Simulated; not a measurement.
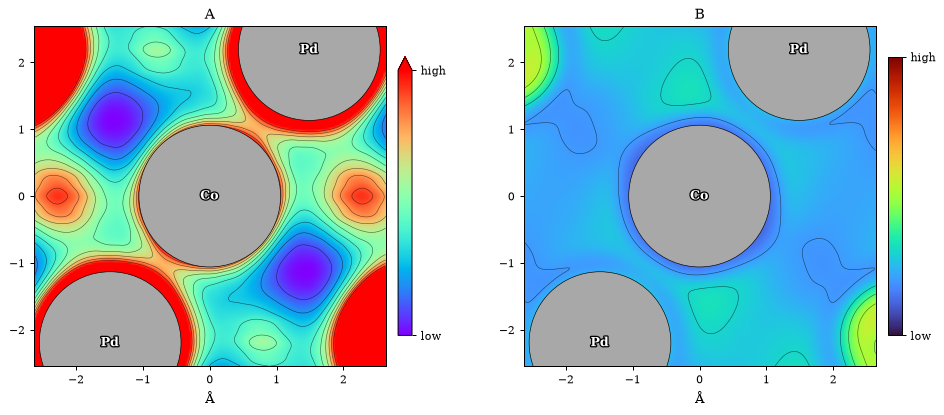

CoPd: 2 fields on the (011̄) plane of the calculation cell, with unlabelled colour scales. Grey discs cover the atomic cores.

Space group R-3m; a structure from a database of computed crystals, not necessarily the ambient phase; computed pressure about −10 GPa in this cell.

Method: Kohn-Sham DFT of a periodic cell, PBEsol, spin-orbit coupling, built-in PAW.

```xyz
2
Lattice="1.3459 0.7771 4.2939 -1.3459 0.7771 4.2939 0.0000 -1.5541 4.2939" Properties=species:S:1:pos:R:3 pbc="T T T"
Pd    0.0000    0.0000    6.4409
Co    0.0000    0.0000    0.0000
```

**The panels show electron localisation function and valence pseudo-density in some order. Assign them.**

Panel A: valence pseudo-density. Panel B: electron localisation function. From the grid: Co–Pd (2.65 Å): ρ at the midpoint is about 0.31 e/Å³; the ELF is about 0.25 at the midpoint; no localised pair shows between them.

Timing: the PBEsol band structure with spin-orbit coupling behind this (2 atoms in its input) took 1.8 min of wall time on 2 threads of Intel Xeon Platinum 8259CL (Skylake/Cascade Lake), with a peak memory of 0.99 GiB. The host was shared, so the time is rough. The program was a development build.
